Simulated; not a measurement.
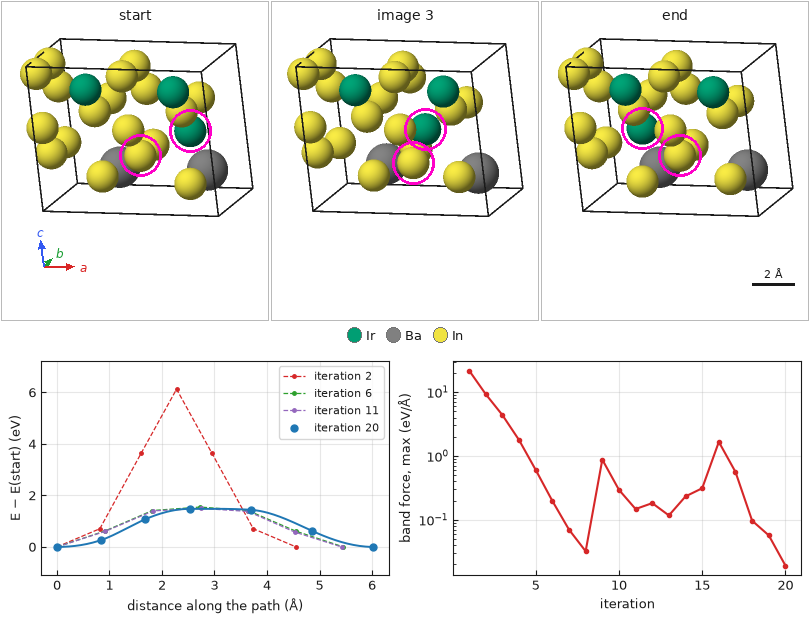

NEB run on a defect cell of composition Ba2In18Ir3 with an Ir vacancy (23 atoms in the cell). Images are numbered from 0 (start) to 6 (end). The plot follows the band through its iterations. The picture is a spheres-only view of the reduced simulation cell (origin moved), seen slightly off an axis. The atoms that move most are ringed. Lengths and directions refer to the drawn axes.

Level of theory: DFT, PAW plane waves, PBE. Set-up: plane-wave cutoff 420 eV; k-point mesh 2 × 2 × 2; cold smearing 0.15 eV; 5 movable images; climbing image; force threshold 0.05 eV/Å; iteration limit 40.

How did the profile develop, and is the result final?

Answer. The run is converged, with reservations. The band converged in 20 iterations. The largest component of the band force went from 22 to 0.019 eV/Å. The climbing image converged on the top of the path. Its curvatures weren't checked. The first iteration put the highest image at 15.10 eV. The barrier is about 1.48 eV in both directions, with image 3 at the top; the ends have the same energy.

The run took 24 min on 4 threads of Intel(R) Xeon(R) Platinum 8259CL CPU @ 2.50GHz (Skylake/Cascade Lake), with other jobs on the host, peak memory 4.6 GiB.
